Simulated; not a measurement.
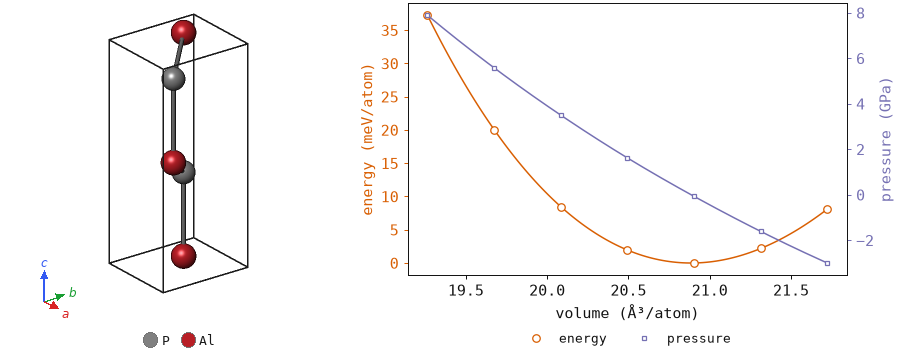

Calculation: plane-wave DFT, no spin polarisation; energies at scaled volumes of the given cell, shape and fractions fixed, counted from the fit's minimum, third-order Birch-Murnaghan fit. Level: PBE.

| setting | value |
| --- | --- |
| k mesh | 8×8×4 |
| occupations | Fermi–Dirac |
| smearing width | 0.05 eV |
| potentials | built-in PAW |
| wave cutoff | 420 eV |
| density cutoff | 1680 eV |

Starting cell:
```
P Al
1.0
     3.86348    0.00000    0.00000
    -1.93174    3.34587    0.00000
     0.00000    0.00000    6.34144
P Al
2 2
Cartesian
  1.9317 1.1153 5.5483
  0.0000 2.2306 2.3776
  1.9317 1.1153 3.1712
  0.0000 2.2306 0.0004
```

Energy and pressure against volume for AlP, space group P6_3mc (No. 186). The conventional cell is drawn beside the plot.

A third-order Birch–Murnaghan fit gives V0 = 20.89 Å³/atom, B0 = 82.6 GPa and B′ = 4.1. The energy is 37.23 meV/atom at volume 19.26 Å³/atom and 8.11 meV/atom at 21.72 Å³/atom; the lowest computed point is at volume 20.90 Å³/atom (0.01 meV/atom), and no other minimum shows. The pressure falls from 7.89 GPa at volume 19.26 Å³/atom to −3.00 GPa at 21.72 Å³/atom, and changes sign near 20.89 Å³/atom.

Note: the atomic fractions, and in a volume scan the shape, are frozen while scaling, which makes layered, chain and framework solids too stiff.

Cost: the PBE equation of state behind this (4 atoms in its input) took 17 s on 2 threads of Intel Xeon at 2.7 GHz. The host was shared with other jobs. The program was a development build.
